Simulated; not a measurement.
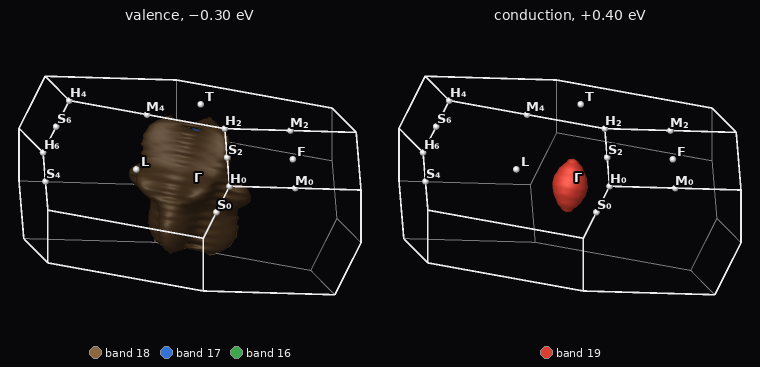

InGaP2 in space group R3m: constant-energy surfaces at both band edges (energies from each edge).

These are results of DFT PBE, scalar-relativistic, plane waves, PAW; levels and slopes on a dense k mesh at the converged density, not measurements. No spin polarisation. k mesh for the levels: 18×18×18. Unrelaxed database geometry. The cell comes from a database of computed structures, not from a measurement.

Masses come from a second pass at points close to the extrema; at the energies drawn a band may no longer be parabolic.

**What kind of gap has this crystal, and what size does the calculation give?**

The gap is direct, 0.55 eV at this level of theory (semilocal functionals give gaps that are too small, and can reorder valleys that lie close).

**Give the valleys and their effective masses.**

Valence band (extrema up to 0.30 eV from the edge): one maximum at Γ, two bands meeting there, with masses of 0.054 and 0.62 mₑ along x, 0.054 and 0.62 mₑ along y and 1.06 mₑ along z. Band 18 forms the valence edge; band 17 meets it there and band 16 begins 0.17 eV lower (at Γ).
Conduction band (extrema up to 0.40 eV from the edge): one minimum at Γ, principal masses 0.060, 0.060 and 0.087 mₑ. Band 19 forms the conduction edge.

Where one band's surface lies inside another's, the outer one hides all or part of it.

Spin-orbit coupling, left out here, can change the gap, its kind, the place of the band edges and the masses, since the compound holds In. The mesh is coarse (steps of 0.10 Å⁻¹).

Cost: the run behind this (4 atoms in its input) took 65 s on 2 threads of Intel Xeon Platinum 8259CL (Skylake/Cascade Lake), with a peak memory of 0.94 GiB. The command was `dft run input.yaml --threads 2 --pin off --max-ram 5120MiB --backend cpu --events-out ev --progress --plain --runs-dir out`. The host was shared, and the program was a development build.
